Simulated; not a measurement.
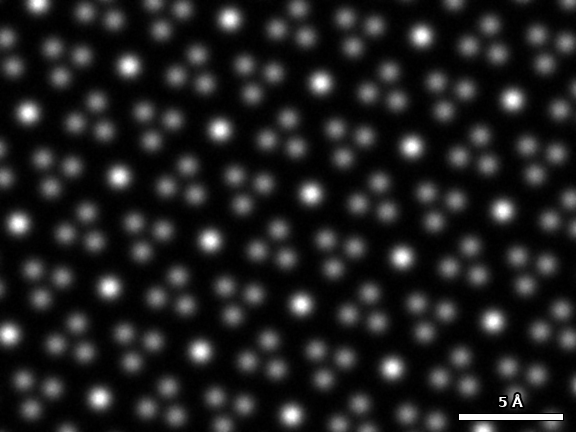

Dark-field STEM-like image of Si (R-3, No. 148) along [001]. Simulation: incoherent imaging, intensity Z^1.7 per atom, probe width 0.77 Å, thin sample. The probe carries 25 % of its weight in a tail 2.5 times as wide. Shot noise was added. Structure: coordinates from a relaxation with DFT PBEsol, scalar-relativistic, plane waves, PAW.

Q: Interpret the image.

A: The columns repeat on a hexagonal net with a repeat of 5.41 Å (plane group p6). The brightest columns hold 2 Si per repeat; in falling brightness follow 1 Si (about 50 %). Brightness is counted from the darkest point of the image. The shortest distance between visible columns is 1.46 Å in projection (between Si columns). Along the beam the structure repeats every 5.60 Å (by the cell; the image doesn't show it).

The PBEsol cell relaxation behind this (8 atoms in its input) took 1.7 min on one thread (processor not recorded). The program was a development build.
